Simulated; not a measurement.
```
CELL_PARAMETERS angstrom
5.49165 0.00000 0.00000
-2.74583 4.75591 0.00000
0.00000 0.00000 13.13797
ATOMIC_POSITIONS crystal
La 0.66667 0.33333 0.08333
La 0.33333 0.66667 0.41667
La 0.00000 0.00000 0.75000
La 0.00000 0.00000 0.25000
La 0.66667 0.33333 0.58333
La 0.33333 0.66667 0.91667
Co 0.00000 0.00000 0.00000
Co 0.66667 0.33333 0.33333
Co 0.33333 0.66667 0.66667
Co 0.33333 0.66667 0.16667
Co 0.00000 0.00000 0.50000
Co 0.66667 0.33333 0.83333
O 0.44205 0.00000 0.25000
O 0.10872 0.33333 0.58333
O 0.77539 0.66667 0.91667
O 0.55795 0.55795 0.25000
O 0.22461 0.89128 0.58333
O 0.89128 0.22461 0.91667
O 0.00000 0.44205 0.25000
O 0.66667 0.77539 0.58333
O 0.33333 0.10872 0.91667
O 0.22461 0.33333 0.08333
O 0.89128 0.66667 0.41667
O 0.55795 0.00000 0.75000
O 0.10872 0.77539 0.08333
O 0.77539 0.10872 0.41667
O 0.44205 0.44205 0.75000
O 0.66667 0.89128 0.08333
O 0.33333 0.22461 0.41667
O 0.00000 0.55795 0.75000
```

Space group R-3c; the SCF solution may not be the lowest one; spin-polarised.

Computed with DFT PBE, scalar-relativistic, plane waves, PAW.

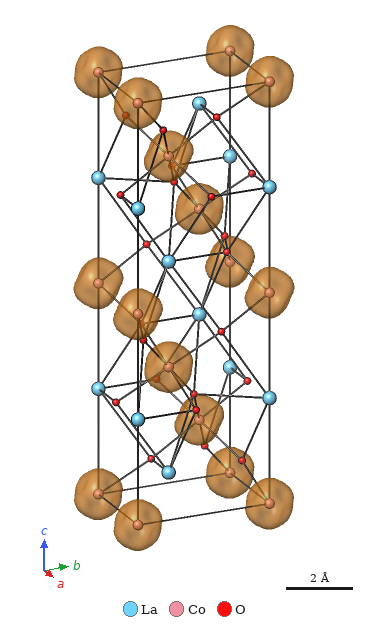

LaCoO₃. Isosurface of the spin density (up minus down) at +0.15 e/Å³ (orange), seen slightly off an axis. Sticks mark near contacts.

Core electrons are frozen (PAW), and the valence fields are smoothed inside the atomic spheres.

Where is the spin, and how is it ordered?

The spin density sits on Co: +1.2 μB (×6) in one cell of 30 atoms: parallel moments (a ferromagnetic arrangement) in this solution. The cell of the calculation (10 atoms) carries 2.9 μB of net spin moment.

Time and hardware: the PBE cell relaxation behind this (10 atoms in its input) took 4.3 min of wall time on 8 threads of Arm Neoverse V1, with a peak memory of 3.1 GiB. Launch command: `dft run input.yaml --threads 8 --pin off --max-ram 14336MiB --backend cpu --events-out ev --progress --plain --runs-dir out`. The host was shared, and the program was a development build.
